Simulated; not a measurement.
**A series of single points on CdTe**

System: CdTe (Cm, 2 atoms in the cell).
Method: DFT PBEsol, scalar-relativistic, plane waves, PAW, no spin polarisation.

The 8 runs differ only in the geometry, by a shift of atoms along one path in a fixed cell. The shift s is measured from run 5: Te2 moves along the Cartesian direction (0.71, 0.71, 0.00). The structure derives from an entry of the Crystallography Open Database.

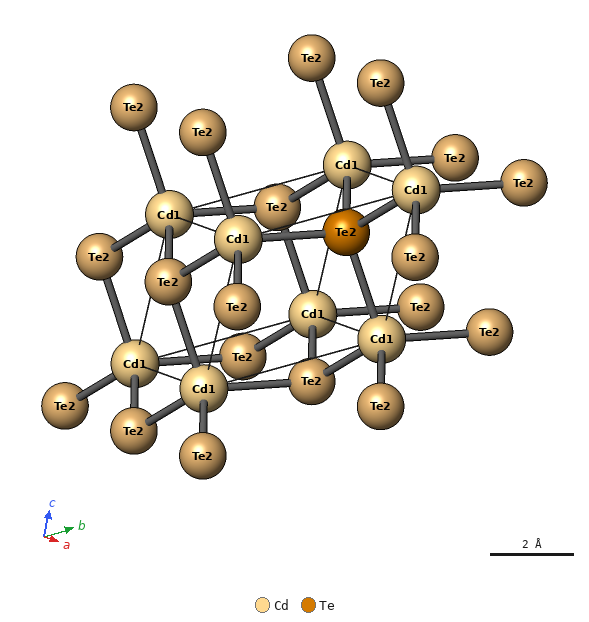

Figure 1. The structure of run 5 (ball-and-stick view of the cell of the calculation, seen slightly off an axis; neighbours outside the cell are drawn fainter; atoms are numbered from 1 in the order of the input).

### Input of run 5
```yaml
crystal:
  lattice:
    - [0.0, 3.244671527, 3.244671527]
    - [3.244671527, 0.0, 3.244671527]
    - [3.244671527, 3.244671527, 0.0]
  atoms:
    - { symbol: Cd, position: [0.0, 0.0, 0.0] }
    - { symbol: Te, position: [0.75, 0.75, 0.7581723232] }
basis:
  ecutwfc: 420
kpoints:
  mp_grid: { grid: [8, 8, 8] }
hamiltonian:
  xc: pbesol
scf:
  occupations: { method: gaussian, width: 0.05 }
output:
  forces: true
  stress: true
  eigenvalues: true
```

Command:
```bash
dft run input.yaml --threads 1 --pin off --max-ram 2560MiB --backend cpu --events-out ev --progress --plain --runs-dir out
```

Lattice vectors (Å) and fractional positions of run 5:
```
   0.000000    3.244672    3.244672
   3.244672    0.000000    3.244672
   3.244672    3.244672    0.000000
Cd  0.000000  0.000000  0.000000
Te  0.750000  0.750000  0.758172
```

Run 2 differs from it as follows:
```diff
-    - { symbol: Te, position: [0.75, 0.75, 0.7581723232] }
+    - { symbol: Te, position: [0.75, 0.75, 0.7391035691] }
```

### Results, with one run withheld

| run | shift s of Te2 (Å) | free energy per atom, from the lowest run given (meV) | pressure (GPa) | gap on the mesh (eV) | force along the path (eV/Å) |
| --- | --- | --- | --- | --- | --- |
| 1 | −0.1375 | 10.83 | 0.15 | 0.59 | 0.443 |
| 2 | −0.0875 | ? | ? | ? | ? |
| 3 | −0.0250 | 0.00 | 0.00 | 0.64 | −0.055 |
| 4 | −0.0125 | 0.51 | 0.01 | 0.63 | −0.109 |
| 5 | 0.0000 | 1.37 | 0.02 | 0.62 | −0.164 |
| 6 | 0.0250 | 4.11 | 0.06 | 0.61 | −0.275 |
| 7 | 0.0375 | 6.00 | 0.08 | 0.60 | −0.330 |
| 8 | 0.0500 | 8.24 | 0.11 | 0.59 | −0.386 |

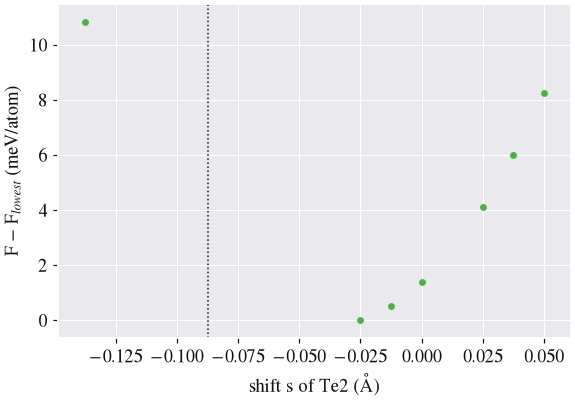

Figure 2. Free energy per atom of the runs given; the dotted line marks run 2.

What should run 2 give?

A cubic polynomial in the coordinate, fitted to the 7 runs given, misses them by under 0.01 meV per atom. With x = s + 0.0089, it reads F = 0.72226 + 62.557 x + 1102.3 x² + 36.659 x³ (meV per atom). At run 2 it gives 2.60 meV per atom, and the run itself gives 2.57. The slope of the fit gives a force −dF/ds of 0.220 eV/Å along the path (summed over the atoms that move), and the printed forces give 0.219 eV/Å. The fit has its minimum at s = −0.0373 Å. The gap on the mesh lies between 0.59 eV (run 1) and 0.64 eV (run 3); run 2 has 0.61 eV. These are gaps of this functional on this mesh, which can miss the band edges; they aren't the measured gap.

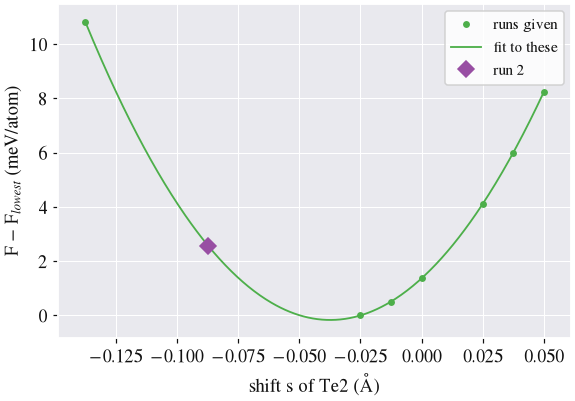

Figure 3. The fit and the withheld run.

### Output, shortened to warnings, some set-up lines, iterations and results (run 2)
```
Basis set: ecut = 420 eV, 1363 PW (Γ), exchange–correlation on 64×64×64 points (8 copies of the dense FFT grid, shifted against one another)
Symmetry: 2 space group operations
k-points: 150 of 512 (time reversal used)
Initial density: superposition of atomic densities (neutral atoms: chi_scale 0, normalization atom), corrected by the library's trained network
[...]
SCF iter   1: F=—  HF=-15086.341718 eV  |F-HF|=—  |Δ(HF+E_count)|=         —  Δρ=3.88e-3  dr2=1.36e-2  ethr=1.77e-3  ⟨swp⟩=6.0  Hψ=15618  notcnv=0
SCF iter   2: F=—  HF=-15086.337401 eV  |F-HF|=—  |Δ(HF+E_count)|=   4.32e-3  Δρ=9.01e-4  dr2=3.07e-4  ethr=3.77e-5  ⟨swp⟩=2.0  Hψ=6450  notcnv=0
SCF iter   3: F=—  HF=-15086.337615 eV  |F-HF|=—  |Δ(HF+E_count)|=   2.14e-4  Δρ=4.24e-4  dr2=7.68e-5  ethr=8.53e-7  ⟨swp⟩=2.8  Hψ=4710  notcnv=0
SCF iter   4: F=—  HF=-15086.337687 eV  |F-HF|=—  |Δ(HF+E_count)|=   7.25e-5  Δρ=1.76e-4  dr2=2.44e-5  ethr=2.13e-7  ⟨swp⟩=2.5  Hψ=5386  notcnv=0
SCF iter   5: F=—  HF=-15086.337679 eV  |F-HF|=—  |Δ(HF+E_count)|=   8.03e-6  Δρ=2.66e-5  dr2=2.48e-7  ethr=6.78e-8  ⟨swp⟩=2.0  Hψ=4501  notcnv=0
SCF iter   6: F=—  HF=-15086.337680 eV  |F-HF|=—  |Δ(HF+E_count)|=   2.89e-7  Δρ=1.55e-5  dr2=1.08e-7  ethr=2.78e-10  ⟨swp⟩=6.9  Hψ=15658  notcnv=0
SCF iter   7: F=-15086.337680 eV  HF=-15086.337680 eV  |F-HF|=9.78e-9  |Δ(HF+E_count)|=   7.73e-8  Δρ=4.52e-6  dr2=7.64e-9  ethr=2.78e-10  ⟨swp⟩=4.7  Hψ=10834  notcnv=0
SCF 1 converged in 7 iterations: F = -15086.337680 eV  dr2 = 7.64e-9
SCF converged after 7 iterations
Free energy (F): -15086.337680 eV
Harris-Foulkes:  -15086.337680 eV  (|F-HF|=9.78e-9)
Internal energy: -15086.337680 eV  (E = F + TS)
E sigma→0 (E₀):  -15086.337680 eV
Fermi energy:    7.609798 eV
--- Per-component energies (eV) ---
  E_band       = -795.228682
  E_kinetic    = 685.743143
  E_local      = -5431.754811  (includes V_loc(G=0)·N_el)
  E_nonlocal   = -271.209081
  E_hartree    = 2733.708118
  E_xc         = -298.592351
  E_vxc        = -324.925924  (∫ρ·V_xc dr)
  E_paw        = -8598.910587  (= ΣΔE_a)
  E_vpaw       = -920.494344  (= ΣTr[D̂ρ^β])
  E_aug_tail   = -0.000160  (compensation charges beyond the density's cutoff)
  E_ewald      = -3906.038725
  E_core_change = 0.716775  (= ΣΔE_core)
  E_smearing   = -0.000000  (= −TS)
  E_closure    = 0.000000  (closes the sum)
  Σ components = -15086.337680   (vs F -15086.337680, Δ=0.00e0)
--- Forces (eV/Å), atoms counted from 1 ---
  atom   1  Cd    -0.15511438    -0.15511438     0.01829521
  atom   2  Te     0.15511475     0.15511475    -0.01829544
  max |Σ_I F_I| component: 3.69e-7 eV/Å
--- Stress (GPa, compression-positive) ---
        0.028962       0.047644      -0.476045
        0.047644       0.028962      -0.476045
       -0.476045      -0.476045       0.049165
  P = ⅓ Tr σ = 0.0357 GPa (0.357 kbar)
```

Time and hardware: 8 timed runs behind this (PBEsol single point; inputs of 2 atoms) took 5.2 to 5.9 s of wall time each (median 5.5 s), on one thread of AMD EPYC 9R45 (Zen 5). The hosts were shared, so the times are rough. The program was a development build.
